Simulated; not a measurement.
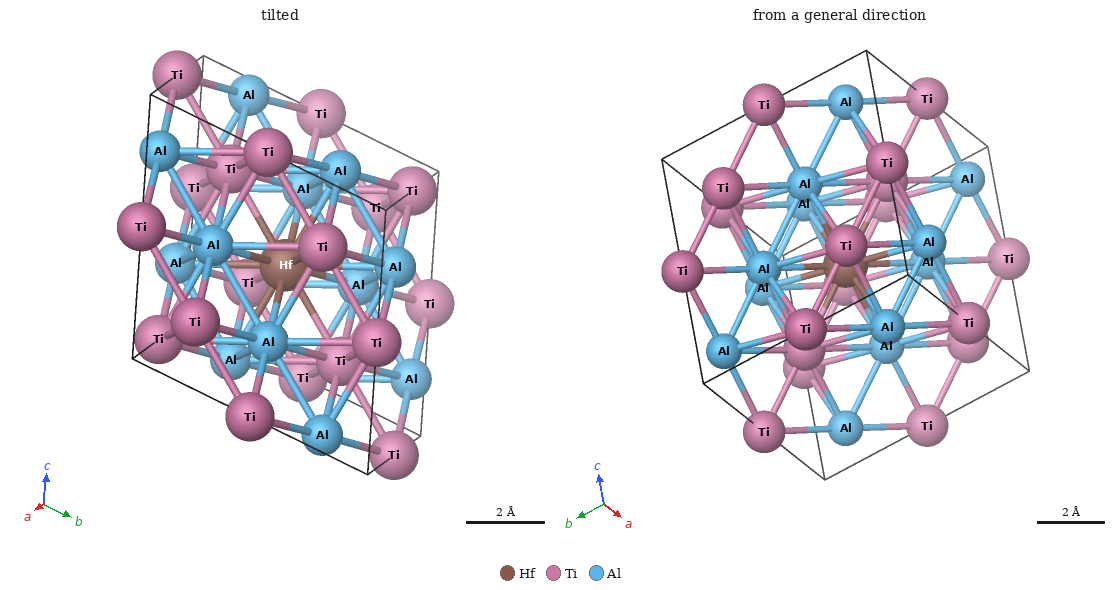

The image is a ball-and-stick drawing of a crystal, viewed slightly off an axis and from a general direction. The supercell is drawn as a box. The host is TiAl, in a cell of 16 sites, and the cell is neutral.

### Name the defect and give its surroundings.

Hafnium on a titanium site (a substitutional impurity). It is bonded to eight Al and four Ti in a cuboctahedral arrangement (about 2.9 Å to Al, 2.9 Å to Ti).

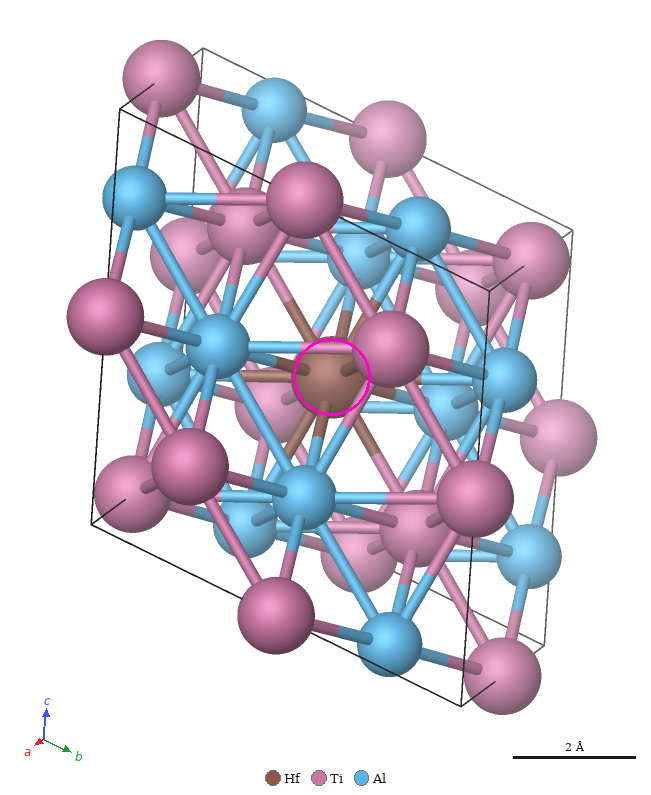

The same cell with a ring at the defect's site.

The atoms were relaxed in the host's cell with the program, DFT PBE, scalar-relativistic, plane waves, PAW.

Time and hardware: the PBE relaxation behind this took 1.8 min of wall time on 4 threads of Intel Xeon at 2.7 GHz. Shared machine; development build.
